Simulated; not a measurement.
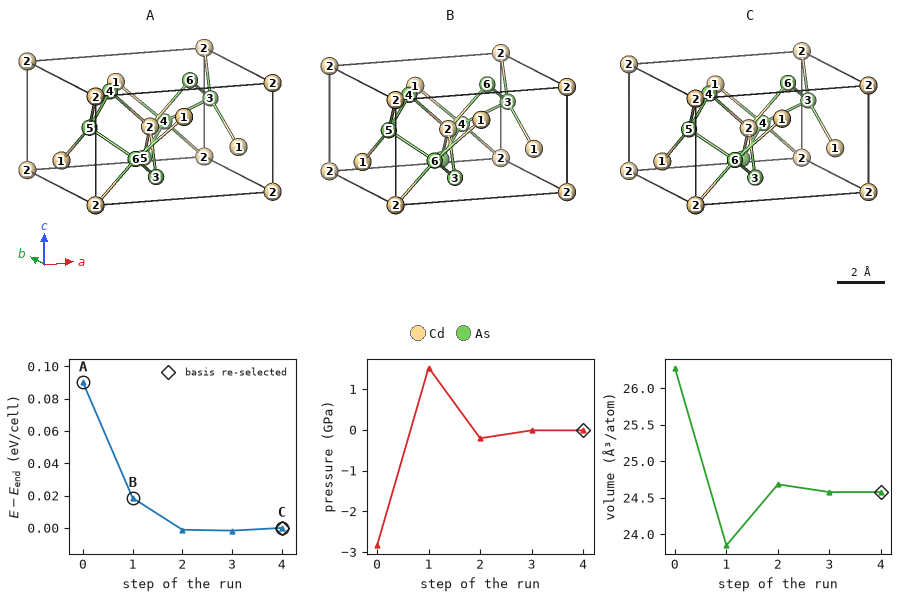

Frames of a relaxation of a crystal of CdAs₂ (built on the database structure type), marked on the history of the run. A ball-and-stick model of the conventional cell (2 times the calculation's cell), seen slightly off an axis. Lengths and directions refer to the drawn axes.

These are results of an electronic-structure code, DFT, PBEsol, plane waves, PAW, not measurements.

Input
```yaml
crystal:
  lattice:
    - [-4.0702124121, 4.0702124121, 2.3797301886]
    - [4.0702124121, -4.0702124121, 2.3797301886]
    - [4.0702124121, 4.0702124121, -2.3797301886]
  atoms:
    - { symbol: Cd, position: [0.75, 0.25, 0.5] }
    - { symbol: Cd, position: [0.0, 0.0, 0.0] }
    - { symbol: As, position: [0.375, 0.562980732, 0.687980732] }
    - { symbol: As, position: [0.312980732, 0.125, 0.687980732] }
    - { symbol: As, position: [0.875, 0.687019268, 0.312019268] }
    - { symbol: As, position: [0.437019268, 0.625, 0.312019268] }
kpoints:
  mp_grid: { grid: [6, 6, 6] }
hamiltonian:
  xc: pbesol
scf:
  occupations: { method: fermi_dirac, width: 0.02 }
relax:
  f_tol: 0.005
  cell: {}
output:
  write_density: true
  write_potential: true
  elf: true
  volumetric_format: npy
```

Command:
```bash
dft run input.yaml --threads 2 --pin off --max-ram 29491MiB --backend cpu --events-out ev --progress --plain --runs-dir out
```

### Describe the path.

The energy falls by 90.1 meV per cell of the calculation in 3 accepted moves (4 points after the start). Largest force component: 0.12 eV/Å at the start, 0.00057 eV/Å at the end. The pressure goes from −2.84 to −0.01 GPa. At 1 point the geometry stayed and the basis and grid were re-selected for the new cell (energy shift of 1.7 meV per cell of the calculation at most each time). The largest moves relative to the cell, 0.027 Å, are those of As3, As4, As5 and As6. As5 goes along −a. Cd stays in place. The drawn cell changes as follows: a = b 8.140 → 7.950 Å (−2.3 %), c 4.759 → 4.667 Å (−2.0 %); the volume changes by −6.5 %. Some distances before and after: Cd1–As3 2.754 → 2.689 Å, As3–As4 2.470 → 2.448 Å. The space group stays I4_122 (No. 98). Energy changes below include the shifts from bases selected anew. From step 0 to 1: As atoms move most (0.04 Å), volume −9.3 %, energy −71.5 meV per cell of the calculation. From step 1 to 4: volume +3.1 %, energy −18.5 meV per cell of the calculation.

```json
{"step": "0", "E − E(0), meV/atom": "0.00", "largest force component, eV/Å": "0.1195", "pressure, GPa": "-2.84", "volume, Å³/atom": "26.283", "note": ""}
{"step": "1", "E − E(0), meV/atom": "-11.92", "largest force component, eV/Å": "0.0028", "pressure, GPa": "1.53", "volume, Å³/atom": "23.848", "note": ""}
{"step": "2", "E − E(0), meV/atom": "-15.20", "largest force component, eV/Å": "0.0005", "pressure, GPa": "-0.21", "volume, Å³/atom": "24.685", "note": ""}
{"step": "3", "E − E(0), meV/atom": "-15.29", "largest force component, eV/Å": "0.0005", "pressure, GPa": "-0.01", "volume, Å³/atom": "24.578", "note": ""}
{"step": "4", "E − E(0), meV/atom": "-15.01", "largest force component, eV/Å": "0.0006", "pressure, GPa": "-0.01", "volume, Å³/atom": "24.578", "note": "same geometry, new basis"}
```

Run time: the PBEsol relaxation behind this (6 atoms in its input) took 41 s of wall time on 2 threads of AMD EPYC 7R13 (Zen 3), with a peak memory of 0.71 GiB. The host was shared, so the time is rough. The program was a development build.
